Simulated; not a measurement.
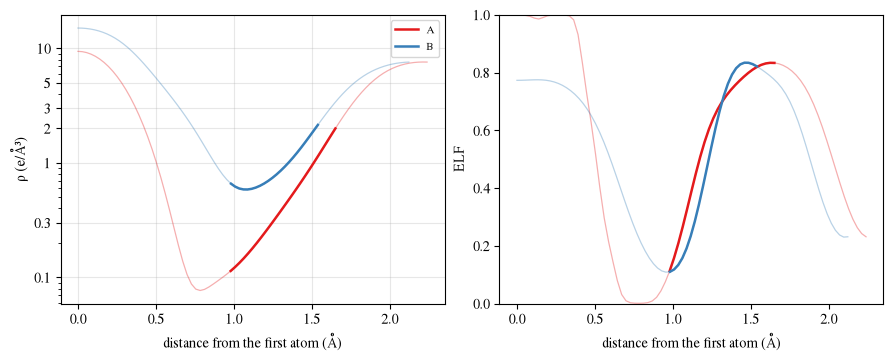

Figure. LiRhO$_{2}$. Valence pseudo-density and ELF along straight lines between neighbouring atoms. Thin, pale parts lie inside the atomic spheres.

Space group R-3m; not relaxed (largest force 0.5 eV/Å); computed pressure about −10 GPa in this cell; computed without spin polarisation.

Theory: DFT PBE, scalar-relativistic, plane waves, PAW.

In a PAW calculation such maps are meaningful between the atoms, not at the nuclei.

### Which curve belongs to which contact (Li–O and Rh–O)? The first atom named is at distance zero.

Curve A: Li–O (2.24 Å): ρ is about 0.18 e/Å³ halfway; the ELF peaks at about 0.85 in the valence shell of O, 0.6 Å from its nucleus, and is about 0.40 at the midpoint; a largely ionic contact. Curve B: Rh–O (2.12 Å): the density is about 0.59 e/Å³ at the midpoint; the ELF peaks at about 0.85 in the valence shell of O, 0.7 Å from its nucleus, and is about 0.15 at the midpoint.

Timing: the PBE single point behind this (4 atoms in its input) took 6.6 s of wall time on one thread of Intel Xeon 6975P-C (Granite Rapids). The host was shared with other jobs. The program was a development build.
